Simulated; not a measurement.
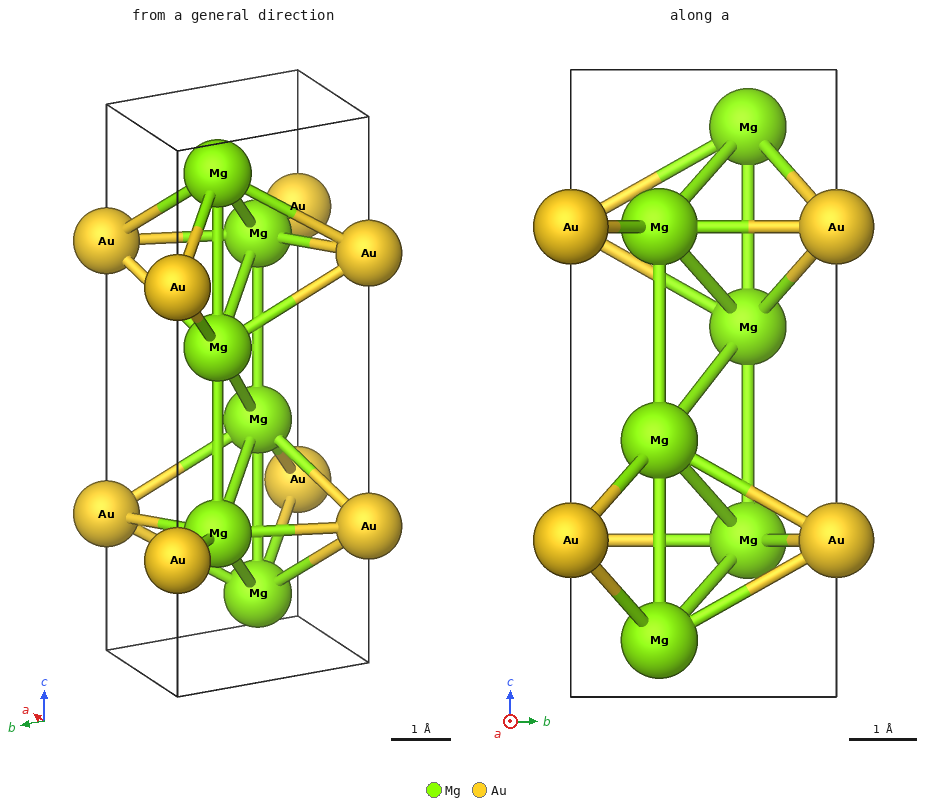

Drawn in the ball-and-stick manner and seen from a general direction and along the a axis. Lines trace the edges of the conventional unit cell.

Cell constants: a = 4.64 Å, b = 4.64 Å, c = 9.48 Å, α = 90.00°, β = 90.00°, γ = 120.00°.

Bond cut-offs: Au–Mg up to 3.38 Å, Mg–Mg up to 3.38 Å (cut-off distances).

**What is the formula unit?**

Mg$_{3}$Au. The cell holds 6 Mg, 2 Au, counting shared atoms by their share.

**Determine the space group.**

P6_3/mmc (No. 194), with Mg on 4f, Mg on 2c and Au on 2b.

**Describe the connectivity.**

The bonds build a three-dimensional framework.

Starting structure: a structure based on an entry of the Crystallography Open Database. Earlier steps of the study, as a rule a relaxation of our own, may have changed the cell and positions, so they can lie some per cent off the listed ones. It went into a calculation with the program.

The PBE single point with spin-orbit coupling behind this (8 atoms in its input) took 70 s on 4 threads of Arm Neoverse V1, with a peak memory of 1.7 GiB. The host was shared, so the time is rough. The program was a development build.
